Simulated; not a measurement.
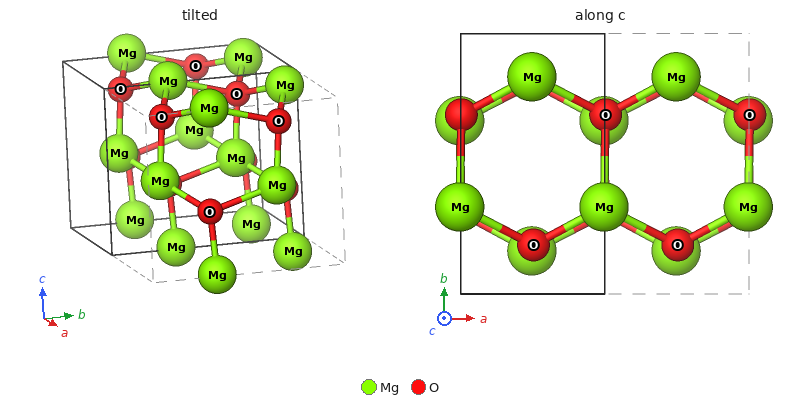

A ball-and-stick rendering, viewed slightly off an axis and along the c axis. A block of 2×1×1 cells is shown, with one conventional unit cell in solid outline. Cell: a = 3.463 Å, b = 6.194 Å, c = 5.062 Å, α = 90.00°, β = 97.70°, γ = 90.00°.

What structure is drawn here?

Chemical formula MgO. The structure has Cc (No. 9) symmetry and a base-centred monoclinic lattice. The cell comprises 4 formula units: 4 Mg, 4 O. About every Mg there are four O in a distorted tetrahedral arrangement at about 1.9 to 2.3 Å. Each O atom is coordinated by four Mg in a distorted tetrahedral arrangement at about 1.9 to 2.3 Å. The bonds build a three-dimensional framework.

The starting point was a structure listed in the Materials Project. The cell was then strained or its atoms displaced on purpose. A calculation with the program used it as input.

At this level of theory the cell isn't at rest (stretched, at -6 GPa and force components up to 1.1 eV/Å), so its distances can differ from those at equilibrium, the more so the softer the solid.

The PBE single point behind this (4 atoms in its input) took 18 s (wall time) on one thread (processor not recorded). Launch command: `dft run input.yaml --threads 1 --pin off --max-ram 1331MiB --backend cpu --events-out ev --progress --plain --runs-dir out`. The program was a development build.
